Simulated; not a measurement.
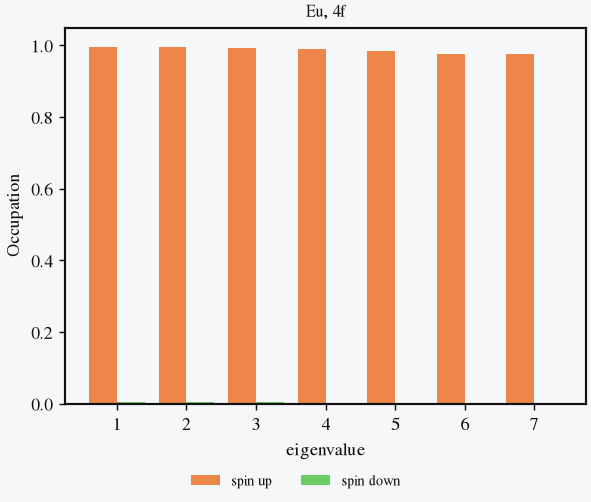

Eigenvalues of the local occupation matrix of the f shell (Löwdin-orthogonalised atomic projectors).

System: EuMg₂Bi₂, space group P-3m1, 5 atoms in the cell.

```yaml
crystal:
  lattice:
    - [4.78745, 0.00000, 0.00000]
    - [-2.39373, 4.14606, 0.00000]
    - [0.00000, 0.00000, 7.86253]
  atoms:
    - { symbol: Eu, position: [0.00000, 0.00000, 0.00000] }
    - { symbol: Mg, position: [0.66667, 0.33333, 0.62760] }
    - { symbol: Mg, position: [0.33333, 0.66667, 0.37240] }
    - { symbol: Bi, position: [0.66667, 0.33333, 0.24992] }
    - { symbol: Bi, position: [0.33333, 0.66667, 0.75008] }
```

Level of theory: DFT PBEsol, scalar-relativistic, plane waves, PAW, spin-polarised, 6×6×2 k mesh, Gaussian smearing of 0.1 eV.

**What configuration do these occupations show?**

Counting eigenvalues over 0.6 as filled, Eu has 7 filled f states (f⁷), 7 up and 0 down; the eigenvalues sum to 6.9.

The run may have settled in a state above the lowest, so this need not be the ground state. The k mesh is coarse for this system. Spin-orbit coupling is left out, which matters for Bi and Eu. Open shells can settle in several states, and this one need not be the lowest.

The PBEsol single point behind this (5 atoms in its input) took 3.9 s of wall time on 8 threads of Arm Neoverse V2, with a peak memory of 0.75 GiB. The command was `dft run input.yaml --threads 8 --pin off --max-ram 14336MiB --backend cpu --events-out ev --progress --plain --runs-dir out`. The host was shared, so the time is rough. The program was a development build.
